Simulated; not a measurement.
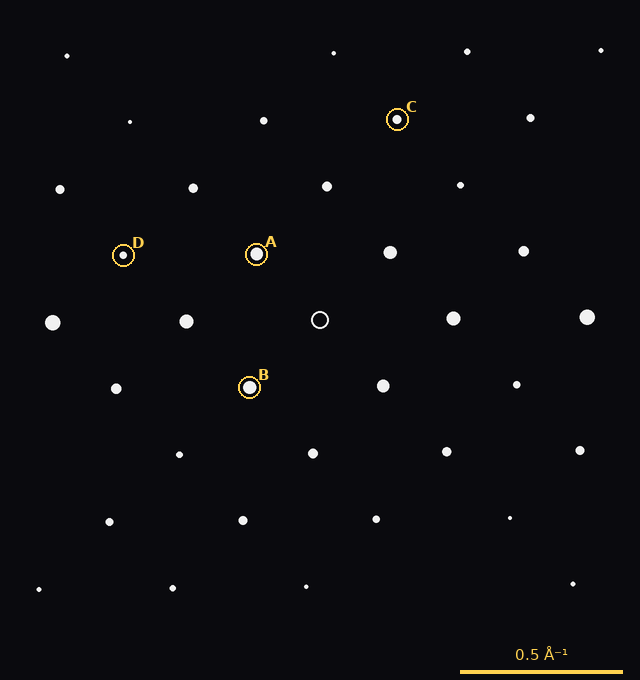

Computed electron diffraction pattern, 80 kV, single scattering only, B = 1 Å². The zone axis points towards the electron source and the pattern is seen from the source side.

The sample is Ti4O5, space group I4/m (No. 87), a = 6.63 Å, c = 4.17 Å. Structure: the geometry relaxed with the program, DFT PBE, scalar-relativistic, plane waves, PAW.

Spot A is indexed -1 0 1 and spot B 0 -2 0.

Q: Give hkl for C, D.

A: C = A − 2B = -1 4 1 (d = 1.501 Å). D = 2A + B = -2 -2 2 (d = 1.558 Å).

Q: Find the zone axis.

A: The cross product of A and B is parallel to [101]; every spot obeys hu + kv + lw = 0.

Cost: the PBE cell relaxation behind this (9 atoms in its input) took 3 min of wall time on one thread (processor not recorded). The program was a development build.
